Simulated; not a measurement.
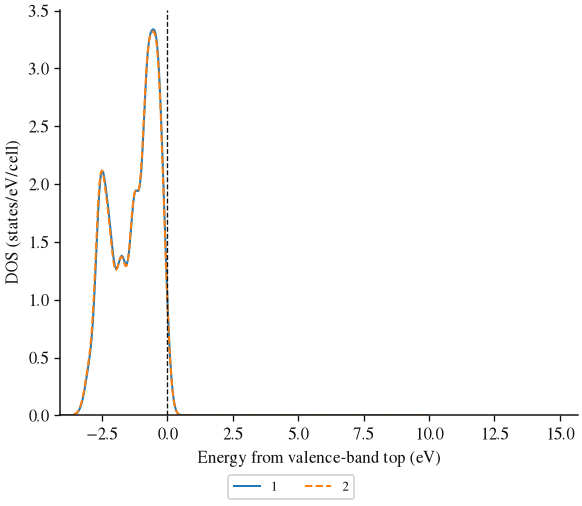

Total densities of states of LiF, space group Fm-3m (No. 225), 2 atoms in the cell, by two methods on the same cell. The curves are built from the levels of the k mesh with Gaussians 0.4 eV wide, which also blur the band edges. Each is counted from its own valence-band top.

Which curve is which? The methods: HSE06, r2SCAN0.

Answer. 1 is HSE06; 2 is r2SCAN0. HSE06 gives a gap of 11.67 eV and r2SCAN0 gives a gap of 13.07 eV.

Settings. HSE06: DFT, HSE06, plane waves, PAW, no spin polarisation, 8×8×8 k mesh, 420 eV cutoff. r2SCAN0: DFT, r2SCAN0, plane waves, PAW, no spin polarisation, 8×8×8 k mesh, 500 eV cutoff.

Wall-clock times with 2 atoms in the input: HSE06 single point, 22 s; r2SCAN0 single point, 25 s. They ran on 2 threads (processor not recorded). Each time covers all that its run computed. The program was a development build.
